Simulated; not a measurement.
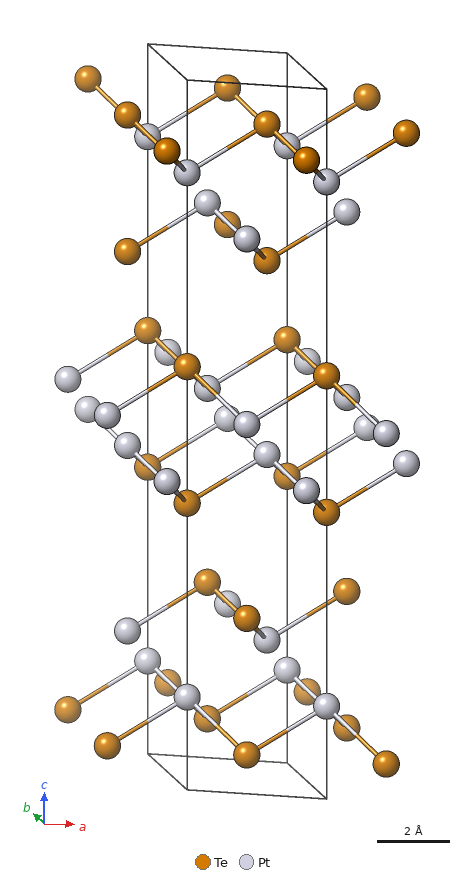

Ball-and-stick representation of a periodic structure, projected slightly off an axis. The frame is the conventional unit cell; atoms at its boundary are shown with their periodic copies. Atoms of adjacent cells appear where they bond to atoms in the box.

TePt, space group R-3m (No. 166), a = 4.016 Å, b = 4.016 Å, c = 20.545 Å, α = 90.00°, β = 90.00°, γ = 120.00°. The cell started as a structure as deposited in the Crystallography Open Database. Earlier steps of the study, as a rule a relaxation of our own, may have changed the cell and positions, so they can lie some per cent off the listed ones. It went into a calculation with the program.

This one geometry was computed with an electronic-structure code (DFT, plane waves, PAW) at three levels of theory: r2SCAN, PBEsol and PBE.

Which level gives the highest pressure at this volume, and what does that say about its equilibrium volume?

Highest: PBE (0.0 GPa), which points to the largest equilibrium volume. Lowest, with the smallest volume: PBEsol (-4.9 GPa). Levels within 0.5 GPa of each other can't be told apart.

How does the band gap change with the level of theory?

All levels give a metal.

Collect the results in a table.

| level | cutoff (eV) | k-mesh of the run's cell | gap (eV) | pressure (GPa) |
| --- | --- | --- | --- | --- |
| r2SCAN | 500 | 12×12×12 | metal | -2.3 |
| PBEsol | 420 | 12×12×12 | metal | -4.9 |
| PBE | 420 | 12×12×12 | metal | 0.0 |

Gaps are taken on the k-mesh, the band path or extra points of each run.

Wall time of the runs with 4 atoms in the input: PBE single point, 2.3 min; PBEsol single point, 2.5 min; r2SCAN single point, 4.8 min. They ran on one thread of Arm Neoverse V1. Launch command: `dft run input.yaml --threads 1 --pin off --max-ram 2560MiB --backend cpu --events-out ev --progress --plain --runs-dir out`. The times give a sense of scale, and aren't a controlled comparison. The hosts were shared with other jobs. The program was a development build.
